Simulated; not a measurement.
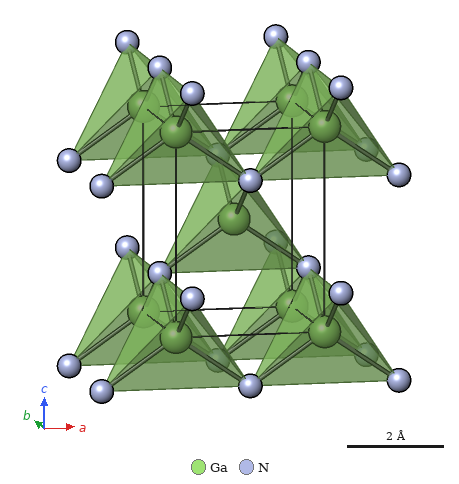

Shown here is a polyhedral view of the crystal, taken slightly off an axis. The edges of the conventional unit cell are marked. A few atoms beyond the faces are included.

GaN, space group I-4m2 (No. 119), a = 3.180 Å, b = 3.180 Å, c = 4.358 Å, α = 90.00°, β = 90.00°, γ = 90.00°. Origin of the cell: a structure listed in the Materials Project. The cell was then strained or its atoms displaced on purpose. It was the input of a calculation with the program.

This one geometry was computed with an electronic-structure code (DFT, plane waves, PAW) at three levels of theory: PBE, r2SCAN and HSE06. It was relaxed with r2SCAN and then strained.

Q: Which level gives the highest pressure at this volume, and what does that say about its equilibrium volume?

A: Highest: PBE (12.9 GPa), which points to the largest equilibrium volume. Lowest, with the smallest volume: r2SCAN (6.6 GPa) and HSE06 (6.6 GPa). Levels within 0.5 GPa of each other can't be told apart.

Q: How does the band gap change with the level of theory?

A: PBE: a gap of 1.86 eV, direct; r2SCAN: a gap of 2.28 eV, direct; HSE06: a gap of 3.14 eV, direct.

Q: Collect the results in a table.

A:
| level | cutoff (eV) | k-mesh of the run's cell | gap (eV) | pressure (GPa) |
| --- | --- | --- | --- | --- |
| PBE | 420 | 10×10×10 | 1.86 | 12.9 |
| r2SCAN | 500 | 10×10×10 | 2.28 | 6.6 |
| HSE06 | 420 | 6×6×6 | 3.14 | 6.6 |

Gaps are taken on the k-mesh, the band path or extra points of each run.

Wall-clock times with 2 atoms in the input: PBE single point, 2.1 s; r2SCAN single point, 4.1 s; HSE06 single point, 28 s. They ran on 4 threads of Arm Neoverse N1. Launch command: `dft run input.yaml --threads 4 --pin off --max-ram 3686MiB --backend cpu --events-out ev --progress --plain --runs-dir out`. The times give a sense of scale, and aren't a controlled comparison. The hosts were shared with other jobs. The program was a development build.
